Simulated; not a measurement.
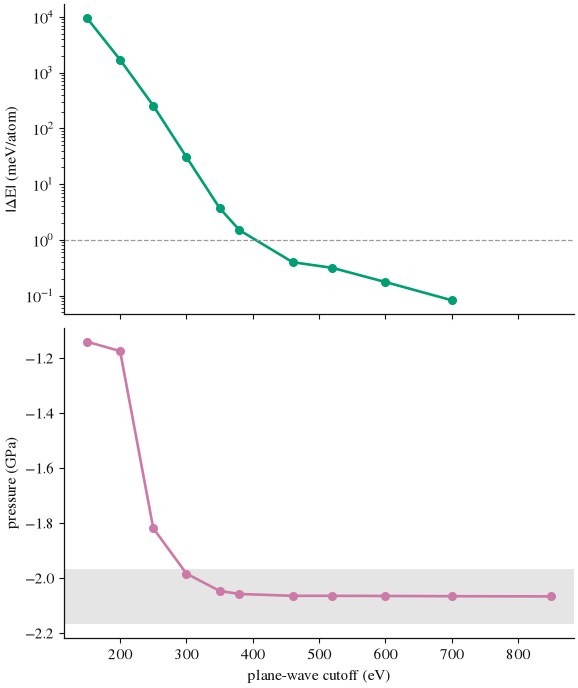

One cell, run at 11 values of the plane-wave cutoff (density cutoff scaled with it).
System: Sc2Al (P6_3/mmc, 6 atoms in the cell).
Method: DFT PBEsol, scalar-relativistic, plane waves, PAW; 12×12×6 k-mesh, Gaussian smearing of 0.1 eV.
ΔE is the free energy less its value at the largest setting, 850 eV.
Dashed lines or grey bands mark the tolerance: 1 meV/atom and 0.1 GPa.
The pressure holds the program's Pulay correction for the finite basis; without it, low cutoffs would be much further off.
Values: 150 eV, 200 eV, 250 eV, 300 eV, 350 eV, 380 eV, 460 eV, 520 eV, 600 eV, 700 eV and 850 eV.

Q: From which setting is the free energy converged to 1 meV/atom?

A: The free energy is within 1 meV/atom of the largest setting's value from 460 eV on. It is off by 9500 meV/atom at 150 eV, 31 meV/atom at 300 eV and 1.5 meV/atom at 380 eV (always above it). The smaller bases give higher energies, which fall towards the limit as the basis grows.

Q: And the pressure, to 0.1 GPa?

A: The pressure is within 0.1 GPa of the largest setting's value from 300 eV on. It is −1.14 GPa at 150 eV, −1.18 GPa at 200 eV, −1.82 GPa at 250 eV and −2.07 GPa at 850 eV.

Time and hardware: 11 timed runs behind this (PBEsol single point; inputs of 6 atoms) took 5.2 to 51 s of wall time each (median 13 s), on one thread of Arm Neoverse V2. Launch command: `dft run input.yaml --threads 1 --pin off --max-ram 2560MiB --backend cpu --events-out ev --progress --plain --runs-dir out`. The hosts were shared, so the times are rough. The program was a development build.
